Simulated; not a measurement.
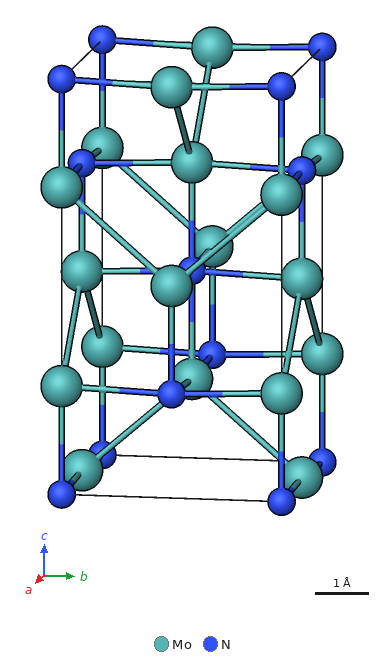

Lattice vibrations of crystalline Mo₂N, at the zone centre. The picture is a ball-and-stick view of the conventional cell (2 times the calculation's cell), seen slightly off an axis. Lengths and directions refer to the drawn axes.

Method: DFT PBE, scalar-relativistic, plane waves, PAW. Set-up: plane-wave cutoff 420 eV; k-point mesh 16 × 16 × 16; occupations gaussian; smearing width 0.15 eV; no spin polarisation.

Q: Which optical modes does it have, at what frequencies, and is it stable there?

A: The calculation's cell holds 6 atoms, so there are 15 optical modes, in 10 levels. The optical modes span 2B₁g + 3E_g + 2E_u + A₁g + B₂u + A₂u. One level is unstable (imaginary frequency).

| level | symmetry | frequency (cm⁻¹) | activity |
| --- | --- | --- | --- |
| 1 | B₁g | 70i | Raman-active |
| 2 | E_g | 104 | Raman-active |
| 3 | E_u | 164 | infrared-active |
| 4 | E_g | 174 | Raman-active |
| 5 | A₁g | 207 | Raman-active |
| 6 | B₂u | 214 | silent |
| 7 | E_u | 370 | infrared-active |
| 8 | E_g | 390 | Raman-active |
| 9 | B₁g | 576 | Raman-active |
| 10 | A₂u | 612 | infrared-active |

The crystal is a metal, so free carriers screen the infrared response.

The modes drawn as arrows (one member of each degenerate set), 6 of the levels:

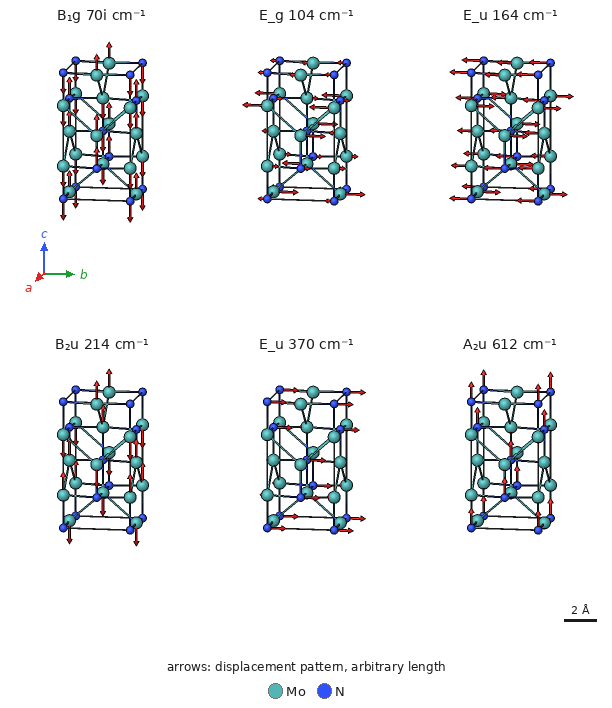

Time and hardware: the PBE phonon run behind this took 8.3 min (wall time) on 2 threads of AMD EPYC 7B13 (Zen 3), with a peak memory of 2.6 GiB. The command was `dft run input.yaml --threads 2 --pin off --max-ram 5120MiB --backend cpu --events-out ev --progress --plain --runs-dir out`. The host was shared with other jobs. The program was a development build.
